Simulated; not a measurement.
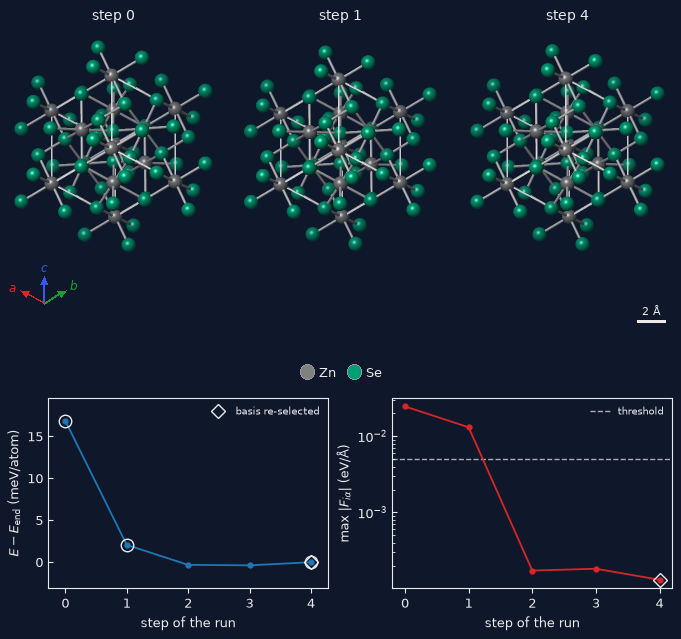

Frames of a relaxation of crystalline ZnSe2 (set up in Pa-3), marked on the history of the run. The picture is a ball-and-stick view of the cell of the calculation, seen from a free direction.

The calculation used an electronic-structure code, DFT PBEsol, scalar-relativistic, plane waves, PAW.

Input
```yaml
crystal:
  lattice:
    - [6.374129, 0.0, 0.0]
    - [0.0, 6.374129, 0.0]
    - [0.0, 0.0, 6.374129]
  atoms:
    - { symbol: Zn, position: [0.5, 0.5, 0.0] }
    - { symbol: Zn, position: [0.5, 0.0, 0.5] }
    - { symbol: Zn, position: [0.0, 0.5, 0.5] }
    - { symbol: Zn, position: [0.0, 0.0, 0.0] }
    - { symbol: Se, position: [0.108523, 0.891477, 0.391477] }
    - { symbol: Se, position: [0.891477, 0.391477, 0.108523] }
    - { symbol: Se, position: [0.391477, 0.108523, 0.891477] }
    - { symbol: Se, position: [0.608523, 0.608523, 0.608523] }
    - { symbol: Se, position: [0.891477, 0.108523, 0.608523] }
    - { symbol: Se, position: [0.108523, 0.608523, 0.891477] }
    - { symbol: Se, position: [0.608523, 0.891477, 0.108523] }
    - { symbol: Se, position: [0.391477, 0.391477, 0.391477] }
basis:
  ecutwfc: 420
kpoints:
  mp_grid: { grid: [4, 4, 4] }
hamiltonian:
  xc: pbesol
scf:
  occupations: { method: gaussian, width: 0.02 }
output:
  forces: true
  stress: true
  eigenvalues: true
relax:
  adjacent_minimum: "off"
  f_tol: 0.005
  max_steps: 80
  cell: { stress_tol: 0.05 }
```

Run as
```bash
dft run input.yaml --threads 4 --pin off --max-ram 12288MiB --backend cpu --events-out ev --progress --plain --runs-dir out
```

### What happens along the run?

Over 3 accepted moves (4 points after the start) the energy falls by 16.9 meV per atom. The largest force component goes from 0.025 to 0.00013 eV/Å. Pressure: −3.83 GPa at the start and −0.01 GPa at the end. At 1 point the geometry stayed and the basis and grid were re-selected for the new cell (energy shift of 0.4 meV per atom at most each time). The largest moves relative to the cell, 0.016 Å, are those of 8 atoms (Se5, Se6, Se7, Se8 and others). Se12 goes along [−1 −1 −1]. Zn stays in place. The volume changes by −6.2 %, with a = b = c 6.374 → 6.239 Å (−2.1 %). Near-neighbour distances that change, for instance: Zn1–Se10 2.680 → 2.620 Å, Se5–Se9 2.396 → 2.377 Å. The space group stays Pa-3 (No. 205). Energy changes below include the shifts from bases selected anew. From step 0 to 1: Se atoms move most (0.02 Å), volume −8.5 %, energy −14.8 meV per atom. From step 1 to 4: volume +2.5 %, energy −2.1 meV per atom.

```json
{"step": "0", "E − E(0), meV/atom": "0.00", "largest force component, eV/Å": "0.0246", "pressure, GPa": "-3.83", "volume, Å³/atom": "21.581", "note": ""}
{"step": "1", "E − E(0), meV/atom": "-14.80", "largest force component, eV/Å": "0.0131", "pressure, GPa": "1.72", "volume, Å³/atom": "19.756", "note": ""}
{"step": "2", "E − E(0), meV/atom": "-17.18", "largest force component, eV/Å": "0.0002", "pressure, GPa": "-0.21", "volume, Å³/atom": "20.300", "note": ""}
{"step": "3", "E − E(0), meV/atom": "-17.24", "largest force component, eV/Å": "0.0002", "pressure, GPa": "-0.01", "volume, Å³/atom": "20.240", "note": ""}
{"step": "4", "E − E(0), meV/atom": "-16.86", "largest force component, eV/Å": "0.0001", "pressure, GPa": "-0.01", "volume, Å³/atom": "20.240", "note": "same geometry, new basis"}
```

Time and hardware: a run of the PBEsol cell relaxation behind this (12 atoms in its input) took 14 s (wall time) on 4 threads of Intel Xeon 6975P-C (Granite Rapids), with a peak memory of 1 GiB. The host was shared, and the program was a development build.
